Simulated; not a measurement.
Given this structure:

```
CELL_PARAMETERS angstrom
3.12175 0.00000 0.00000
-1.56088 2.70352 0.00000
0.00000 0.00000 17.30014
ATOMIC_POSITIONS crystal
Al 0.00000 0.00000 0.19294
Al 0.66667 0.33333 0.02659
O 0.00000 0.00000 0.02817
O 0.33333 0.66667 0.24879
O 0.66667 0.33333 0.13984
Al 0.66667 0.33333 0.52627
Al 0.33333 0.66667 0.35993
O 0.66667 0.33333 0.36151
O 0.00000 0.00000 0.58212
O 0.33333 0.66667 0.47317
Al 0.33333 0.66667 0.85961
Al 0.00000 0.00000 0.69326
O 0.33333 0.66667 0.69484
O 0.66667 0.33333 0.91546
O 0.00000 0.00000 0.80651
```

Describe what this structure looks like.

Answer. Its composition is Al2O3. The atoms follow space group R3m (No. 160); the Bravais lattice is rhombohedral (trigonal R). Cell content: 6 Al, 9 O, that is 3 formula units. Al takes two kinds of site: 3a with six O in a distorted octahedral arrangement at 2.02 to 2.05 Å; 3a with five O in a distorted trigonal bipyramidal arrangement at 1.80 to 1.96 Å. O takes three kinds of site: 3a with three Al in a trigonal planar arrangement at 1.80 Å; 3a with four Al in a distorted tetrahedral arrangement at 1.92 to 2.05 Å; 3a with four Al in a distorted tetrahedral arrangement at 1.96 to 2.02 Å. The bonds build a three-dimensional framework.

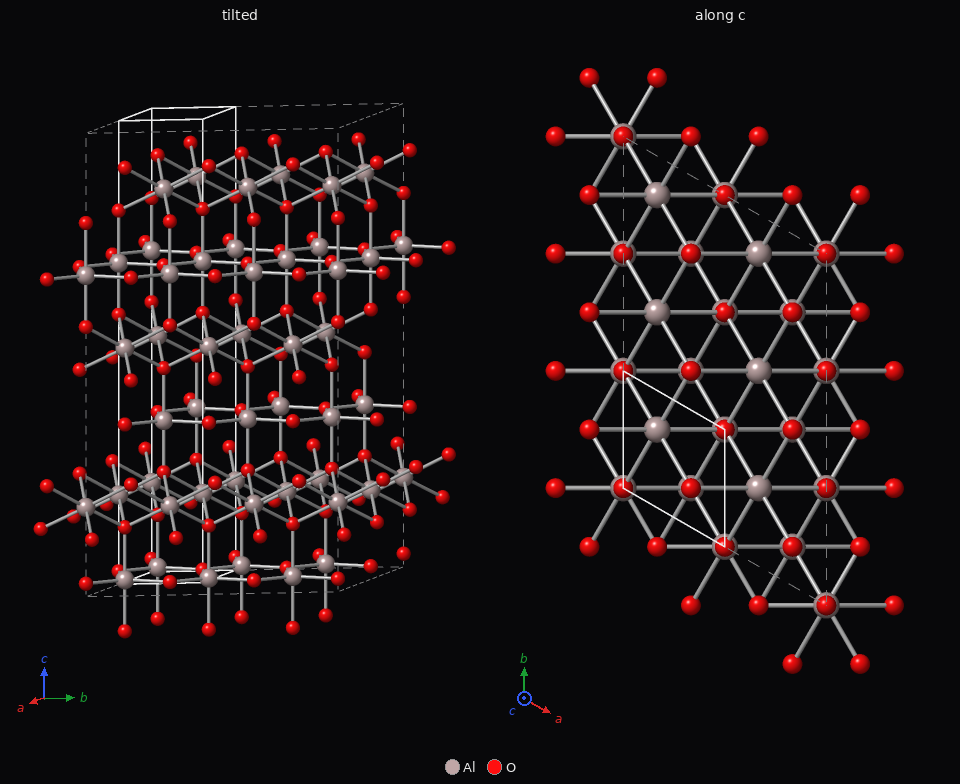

Crystal structure, ball-and-stick style, seen slightly off an axis and along the c axis. Shown are 2×3×1 repeats of the conventional unit cell, one of them outlined in solid lines. Some neighbours outside the box are added.

The structure comes from a structure listed in the Materials Project. The cell was then strained or its atoms displaced on purpose. It was run through an electronic-structure code as a DFT input.

At this level of theory the cell isn't at rest (stretched, at -19 GPa), so its distances can differ from those at equilibrium, the more so the softer the solid.

Timing: the LDA single point behind this (5 atoms in its input) needed 22 s on one thread of Intel Xeon at 2.5 GHz (Skylake/Cascade Lake), with a peak memory of 0.44 GiB. The command was `dft run input.yaml --threads 1 --pin off --max-ram 2560MiB --backend cpu --events-out ev --progress --plain --runs-dir out`. The host was shared with other jobs. The program was a development build.
